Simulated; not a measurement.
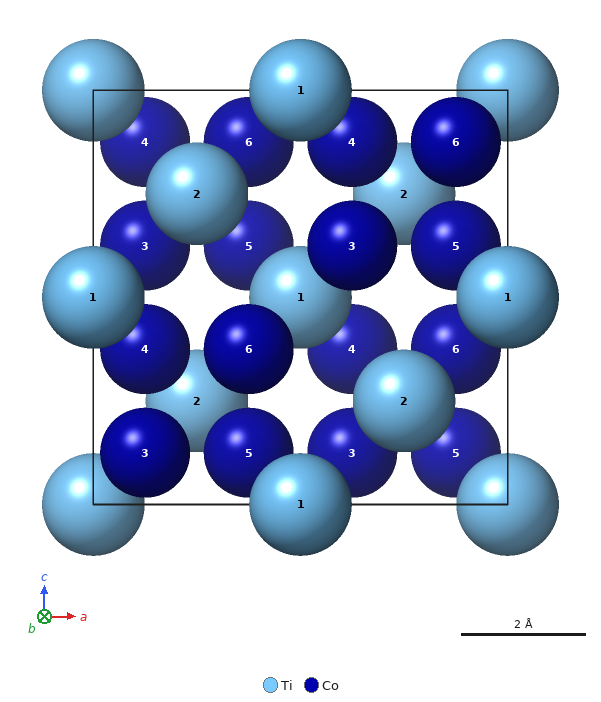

Fig. 1: The input geometry (spheres-only view of the cell 4 times as large as that of the calculation, set on its symmetry axes, along the b axis; atoms are numbered from 1 in the order of the input). An atom can appear more than once, as a periodic image.

## Run report: TiCo$_{2}$, single-point calculation

TiCo$_{2}$ (Fd-3m, 6 atoms in the cell), computed with DFT PBEsol, scalar-relativistic, plane waves, PAW, no spin polarisation.

The structure derives from an entry of the Crystallography Open Database. It belongs to a series of runs on one base structure; here: no spin polarisation. Figures and captions count atoms from 1; the log counts them from 0 in places.

**What the program printed**
```
Engine: dft, x86_64-unknown-linux-gnu
Pseudopotentials: kind: paw
Pseudopotential: Ti, paw, valence charge 12, recommended cutoff 420 eV (normal), Ti.paw
Pseudopotential: Co, paw, valence charge 17, recommended cutoff 420 eV (normal), Co.paw
Functional definition: PBEsol
  exchange = pbesol_x
  correlation = pbesol_c
Crystal: 6 atoms, lattice volume = 75.326 Å³
Basis set: ecut = 420 eV, 1459 PW (Γ), exchange–correlation on 64×64×64 points (8 copies of the dense FFT grid, shifted against one another)
Bands: 56, of which v1, the nominal top of the filled ones, is band 46 counted from 1 (45 counted from 0)
Symmetry: 48 space group operations
Space group: Fd-3m (ITA 227), of the structure as read, at distance tolerance 4.2e-5 Å
k-points: 47 of 1000
Non-local potential: Ti, projectors of the file, l = 0: 3, l = 1: 2, l = 2: 3, l = 3: 1
Non-local potential: Co, projectors of the file, l = 0: 3, l = 1: 2, l = 2: 3, l = 3: 1
PAW form: soft (Blöchl's): semilocal exchange-correlation on the pseudo side does not see the compensation charge
PAW frozen core: Ti, regenerated for the run's functional, and the local potential with it (the file was generated under x = pbe(κ = 0.804, μ = 0.2195149727645171), c = pbe(β = 0.06672455060314922))
PAW frozen core: Co, regenerated for the run's functional, and the local potential with it (the file was generated under x = pbe(κ = 0.804, μ = 0.2195149727645171), c = pbe(β = 0.06672455060314922))
PAW one-centre angular grid: Ti, 590 points (default); XC on 64 Gauss nodes
PAW one-centre angular grid: Co, 590 points (default); XC on 64 Gauss nodes
Initial density: superposition of atomic densities (neutral atoms: chi_scale 0, normalization atom), corrected by the library's trained network
Initial wavefunctions: pseudopotential atomic-orbital guess
Functional: x = pbesol(κ = 0.804, μ = 0.12345679012345678), c = pbesol(β = 0.046)
SCF iter   1: F=—  HF=-25321.693762 eV  |F-HF|=—  |Δ(HF+E_count)|=         —  Δρ=2.65e-2  dr2=3.42e-1  ethr=1.77e-3  ⟨swp⟩=3.6  Hψ=7491  notcnv=0
preconditioner: auto → Kerker (q_TF=auto, 2.821 Å⁻¹)  [metal: Δε(μ)=0.015 eV  Ē_g=3.530 eV  σ=0.100 eV  W_gap=0.08  n_scr=26 (ndim 8)  ℏωp=28.4 eV  f_vac=0.000  D(μ)=9.10/eV (n_scr^D=136)]
SCF iter   2: F=—  HF=-25321.663462 eV  |F-HF|=—  |Δ(HF+E_count)|=   3.03e-2  Δρ=4.97e-3  dr2=1.50e-2  ethr=3.72e-4  ⟨swp⟩=3.0  Hψ=4359  notcnv=0  defer=127
SCF iter   3: F=—  HF=-25321.662305 eV  |F-HF|=—  |Δ(HF+E_count)|=   1.16e-3  Δρ=1.87e-3  dr2=2.45e-3  ethr=1.63e-5  ⟨swp⟩=1.0  Hψ=2505  notcnv=0  defer=127
SCF iter   4: F=—  HF=-25321.662071 eV  |F-HF|=—  |Δ(HF+E_count)|=   2.34e-4  Δρ=3.29e-4  dr2=3.87e-5  ethr=2.67e-6  ⟨swp⟩=2.1  Hψ=2799  notcnv=0  defer=127
SCF iter   5: F=—  HF=-25321.662092 eV  |F-HF|=—  |Δ(HF+E_count)|=   2.08e-5  Δρ=9.89e-5  dr2=3.93e-6  ethr=4.20e-8  ⟨swp⟩=2.0  Hψ=4677  notcnv=0  defer=127
SCF iter   6: F=—  HF=-25321.662091 eV  |F-HF|=—  |Δ(HF+E_count)|=   7.61e-7  Δρ=5.56e-5  dr2=1.46e-6  ethr=4.27e-9  ⟨swp⟩=2.0  Hψ=3347  notcnv=0  defer=127
SCF iter   7: F=—  HF=-25321.662091 eV  |F-HF|=—  |Δ(HF+E_count)|=   1.03e-7  Δρ=1.82e-5  dr2=1.45e-7  ethr=1.58e-9  ⟨swp⟩=1.4  Hψ=2534  notcnv=0  defer=127
SCF iter   8: F=-25321.662091 eV  HF=-25321.662091 eV  |F-HF|=1.18e-8  |Δ(HF+E_count)|=   1.31e-8  Δρ=3.92e-6  dr2=1.51e-8  ethr=1.09e-10  ⟨swp⟩=7.9  Hψ=9982  notcnv=0
SCF 1 converged in 8 iterations: F = -25321.662091 eV  dr2 = 1.51e-8
  greatest PAW one-centre occupation: 1.000 electrons in one spin orbital (limit 2), on the Co atom at site 5 (counted from 0), in its partial waves of l = 0
```

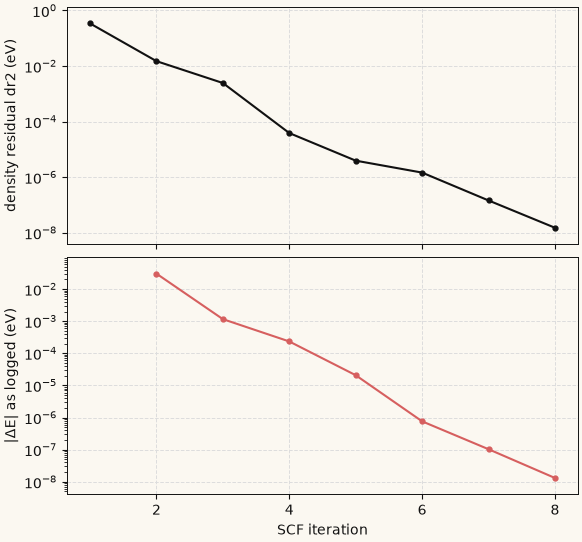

Fig. 2: Convergence of the self-consistent field: density residual dr2 and size of the energy change against the SCF iteration. The residual falls at every step.

```
SCF converged after 8 iterations
Free energy (F): -25321.662091 eV
Harris-Foulkes:  -25321.662091 eV  (|F-HF|=1.18e-8)
Internal energy: -25321.616601 eV  (E = F + TS)
E sigma→0 (E₀):  -25321.639346 eV
Entropy (-TS):   -0.045490 eV (-7.582 meV/atom)
Fermi energy:    16.845353 eV
--- Per-component energies (eV) ---
  E_band       = -1328.229060
  E_kinetic    = 2367.212379
  E_local      = -14363.909738  (includes V_loc(G=0)·N_el)
  E_nonlocal   = 1828.433536
  E_hartree    = 6093.511744
  E_xc         = -827.757767
  E_vxc        = -1065.523500  (∫ρ·V_xc dr)
  E_paw        = -7969.251580  (= ΣΔE_a)
  E_vpaw       = -2281.453096  (= ΣTr[D̂ρ^β])
  E_aug_tail   = 0.000457  (compensation charges beyond the density's cutoff)
  E_ewald      = -12450.888079
  E_core_change = 1.032446  (= ΣΔE_core)
  E_smearing   = -0.045490  (= −TS)
  E_closure    = 0.000000  (closes the sum)
  Σ components = -25321.662091   (vs F -25321.662091, Δ=0.00e0)
--- Forces (eV/Å), atoms counted from 1 ---
  atom   1  Ti    -0.00000000    -0.00000000    -0.00000000
  atom   2  Ti    -0.00000000     0.00000000     0.00000000
  atom   3  Co     0.00000000    -0.00000000     0.00000000
  atom   4  Co     0.00000000     0.00000000    -0.00000000
  atom   5  Co     0.00000000    -0.00000000    -0.00000000
  atom   6  Co     0.00000000    -0.00000000     0.00000000
  max |Σ_I F_I| component: 3.24e-17 eV/Å
--- Stress (GPa, compression-positive) ---
      -13.598815      -0.000000       0.000000
       -0.000000     -13.598815      -0.000000
        0.000000      -0.000000     -13.598815
  P = ⅓ Tr σ = -13.5988 GPa (-135.988 kbar)
--- Band table (eV; the first three rows and the last of 47) ---
  k-point 0: bands = ["-77.8404", "-77.7715", "-77.7715", "-77.7715", "-41.6084", "-41.3263", "-41.3263", "-41.3263", "-41.2180", "-41.2180", "-41.0846", "-41.0846", "-41.0846", "-41.0611", "-41.0611", "-41.0611", "-40.0832", "-39.9995", "-16.4822", "-16.4822", "-16.4822", "-16.2958", "-16.2958", "-16.2958", "8.7368", "12.1997", "12.9776", "12.9776", "12.9776", "13.7942", "13.7942", "13.7942", "14.1184", "14.1184", "15.5683", "15.5683", "16.0651", "16.0651", "16.0651", "16.1230", "16.1230", "16.1230", "16.2626", "16.2626", "16.3328", "16.3328", "16.3328", "17.6289", "17.6289", "17.6289", "17.8146", "17.8146", "17.8146", "18.0915", "19.3389", "19.3389"]
  k-point 1: bands = ["-77.8391", "-77.7727", "-77.7715", "-77.7715", "-41.6012", "-41.3258", "-41.3233", "-41.3233", "-41.2164", "-41.2164", "-41.0930", "-41.0861", "-41.0861", "-41.0643", "-41.0643", "-41.0611", "-40.0812", "-40.0011", "-16.4842", "-16.4842", "-16.4815", "-16.2971", "-16.2938", "-16.2938", "8.8495", "12.2430", "12.9907", "12.9973", "12.9973", "13.7277", "13.8273", "13.8273", "14.1404", "14.1404", "15.4996", "15.4996", "15.8027", "15.8685", "15.8685", "16.1450", "16.1450", "16.2139", "16.3144", "16.3144", "16.3277", "16.4823", "16.4823", "17.2728", "17.6258", "17.6258", "17.6288", "17.8050", "17.8050", "18.5942", "19.3113", "19.3113"]
  k-point 2: bands = ["-77.8356", "-77.7763", "-77.7715", "-77.7715", "-41.5814", "-41.3238", "-41.3152", "-41.3152", "-41.2111", "-41.2111", "-41.1167", "-41.0932", "-41.0932", "-41.0708", "-41.0708", "-41.0611", "-40.0757", "-40.0054", "-16.4890", "-16.4890", "-16.4802", "-16.2999", "-16.2888", "-16.2888", "9.1793", "12.3400", "13.0287", "13.0522", "13.0522", "13.5490", "13.9239", "13.9239", "14.2055", "14.2055", "15.3380", "15.3380", "15.3717", "15.5564", "15.5564", "16.0396", "16.1998", "16.1998", "16.3144", "16.3786", "16.3786", "16.7238", "16.7238", "16.7997", "17.5091", "17.5091", "17.6288", "17.8748", "17.8748", "19.1593", "19.2557", "19.2557"]
  k-point 46: bands = ["-77.8060", "-77.8060", "-77.7716", "-77.7716", "-41.4225", "-41.4225", "-41.2522", "-41.2522", "-41.1949", "-41.1949", "-41.1647", "-41.1647", "-41.1126", "-41.1126", "-41.0891", "-41.0891", "-40.0384", "-40.0384", "-16.5232", "-16.5232", "-16.3903", "-16.3903", "-16.2567", "-16.2567", "11.9091", "11.9091", "12.9334", "12.9334", "13.8681", "13.8681", "13.9444", "13.9444", "14.1733", "14.1733", "14.5262", "14.5262", "14.9330", "14.9330", "15.1068", "15.1068", "15.4574", "15.4574", "15.9252", "15.9252", "16.6328", "16.6328", "17.0851", "17.0851", "17.6559", "17.6559", "17.9871", "17.9871", "18.8540", "18.8540", "19.0198", "19.0198"]
```

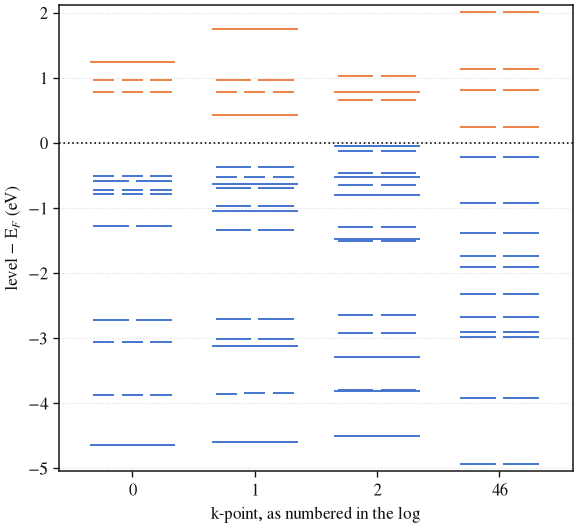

Fig. 3: Kohn–Sham levels near the Fermi level (dotted) at the few k-points that the log prints; levels within 0.02 eV of each other stand side by side. The system is metallic on the full mesh.

This output came from the following input.

**The input**
```yaml
crystal:
  lattice:
    - [0.0, 3.352, 3.352]
    - [3.352, 0.0, 3.352]
    - [3.352, 3.352, 0.0]
  atoms:
    - { symbol: Ti, position: [0.5, 0.5, 0.5] }
    - { symbol: Ti, position: [0.75, 0.75, 0.75] }
    - { symbol: Co, position: [0.125, 0.125, 0.125] }
    - { symbol: Co, position: [0.625, 0.125, 0.125] }
    - { symbol: Co, position: [0.125, 0.125, 0.625] }
    - { symbol: Co, position: [0.125, 0.625, 0.125] }
basis:
  ecutwfc: 420
kpoints:
  mp_grid: { grid: [10, 10, 10] }
hamiltonian:
  xc: pbesol
scf:
  occupations: { method: gaussian, width: 0.1 }
  lower_state_search: "off"
output:
  forces: true
  stress: true
  eigenvalues: true
```

Command:
```bash
dft run input.yaml --threads 1 --pin off --max-ram 2560MiB --backend cpu --events-out ev --progress --plain --runs-dir out
```

**Summary**

| quantity | value |
| --- | --- |
| outcome | converged |
| space group (tolerance 0.01 Å) | Fd-3m (227) |
| electrons treated | 92 |
| free energy | −25321.6621 eV |
| Fermi energy | 16.845 eV |
| gap on the k-point mesh | none (metallic) |
| pressure | −13.60 GPa |
| largest force (length of the vector) | under 0.001 eV/Å |
| hardware | 1 thread of Intel Xeon @ 2.50GHz (Skylake/Cascade Lake), 189 GiB of memory available, shared host |
| wall time | 21 s |
| peak memory | 0.48 GiB |

**Notes**

The run has no spin polarisation, so a magnetic state may lie lower. The cell is under a tension of 13.6 GPa at this level, so it is not at its volume of zero pressure.
